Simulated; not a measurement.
This input was run:

```
crystal:
  lattice:
    - [2.0554605751, -5.8171216217, 0.0]
    - [2.0554605751, 5.8171216217, 0.0]
    - [0.0, 0.0, 4.2684057435]
  atoms:
    - { symbol: Pb, position: [0.8730525374, 0.1269474626, 0.75] }
    - { symbol: Pb, position: [0.1269474626, 0.8730525374, 0.25] }
    - { symbol: S, position: [0.640589753, 0.359410247, 0.75] }
    - { symbol: S, position: [0.359410247, 0.640589753, 0.25] }
basis:
  ecutwfc: 500
kpoints:
  mp_grid: { grid: [8, 8, 6] }
  band_path:
    path:
      - [[0.0, 0.0, 0.0], [-0.5, 0.5, 0.0], [-0.28121347, 0.71878653, 0.0]]
      - [[0.28121347, 0.28121347, 0.0], [0.0, 0.0, 0.0], [0.0, 0.0, 0.5], [0.28121347, 0.28121347, 0.5]]
      - [[-0.28121347, 0.71878653, 0.5], [-0.5, 0.5, 0.5], [-0.5, 0.5, 0.0]]
      - [[0.0, 0.0, 0.0], [0.0, 0.5, 0.0], [0.0, 0.5, 0.5], [0.0, 0.0, 0.5], [-0.5, 0.5, 0.5]]
    npoints: 14
hamiltonian:
  xc: r2scan
scf:
  occupations: { method: gaussian, width: 0.02 }
  n_extra_bands: 10
output:
  forces: true
  stress: true
  eigenvalues: true
  populations: true
  dos: { projected: true, de: 0.02, nscf_kmesh: { grid: [12, 12, 9] } }
  bader: true
  write_density: true
  write_potential: true
  elf: true
  volumetric_format: npy
```

Run as:
```bash
dft run input.yaml --threads 1 --pin off --max-ram 2560MiB --backend cpu --events-out ev --progress --plain --runs-dir out
```

Predict the main features of the band structure and density of states. The path is Γ–Y–C0|Σ0–Γ–Z–A0|E0–T–Y|Γ–S–R–Z–T.

The material is gapped. The gap along this path is 1.38 eV and indirect, from the valence-band top between T and Y to the conduction-band bottom between Y and C0; the smallest direct gap is 1.44 eV, between T and Y. The top valence band spans 2.2 eV and the lowest conduction band 3.5 eV. The direct gaps are 2.43 eV at T, 5.21 eV at R and 2.35 eV at S. By projected weight, the top eV of the valence band is S (75 %) and Pb (25 %); the bottom eV of the conduction band is Pb (80 %) and S (20 %).

Spin-orbit coupling is left out, which matters for Pb.

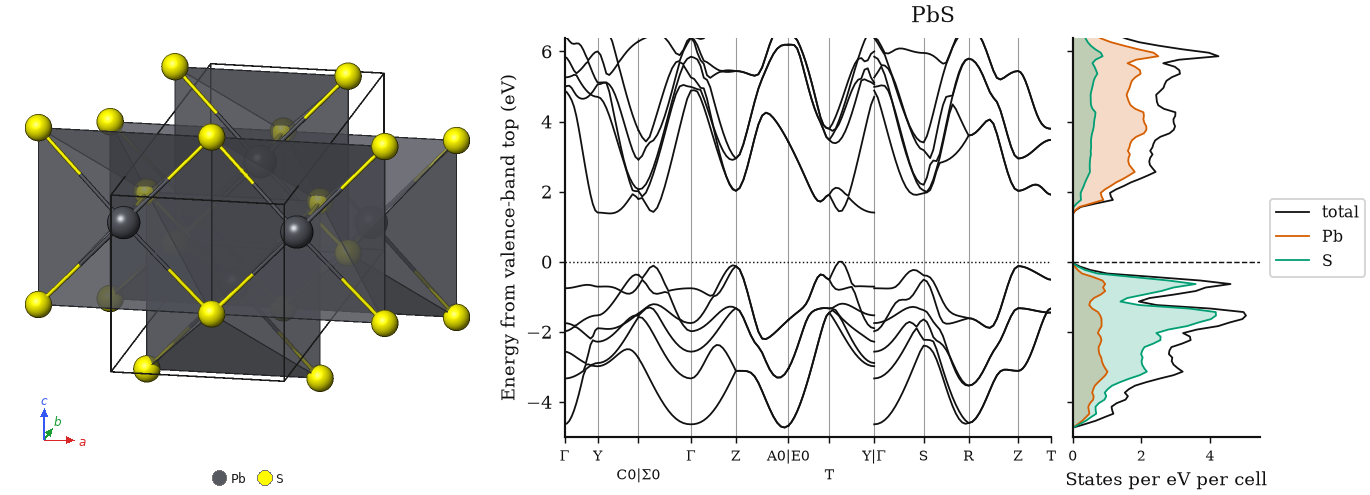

Band structure and density of states, beside the structure. Energies are counted from the top of the valence band. The partial curves are projected on Löwdin-orthogonalised atomic shells.

The r2SCAN single point behind this (4 atoms in its input) took 1.9 min of wall time on one thread of Arm Neoverse V2, with a peak memory of 0.88 GiB. The host was shared with other jobs. The program was a development build.
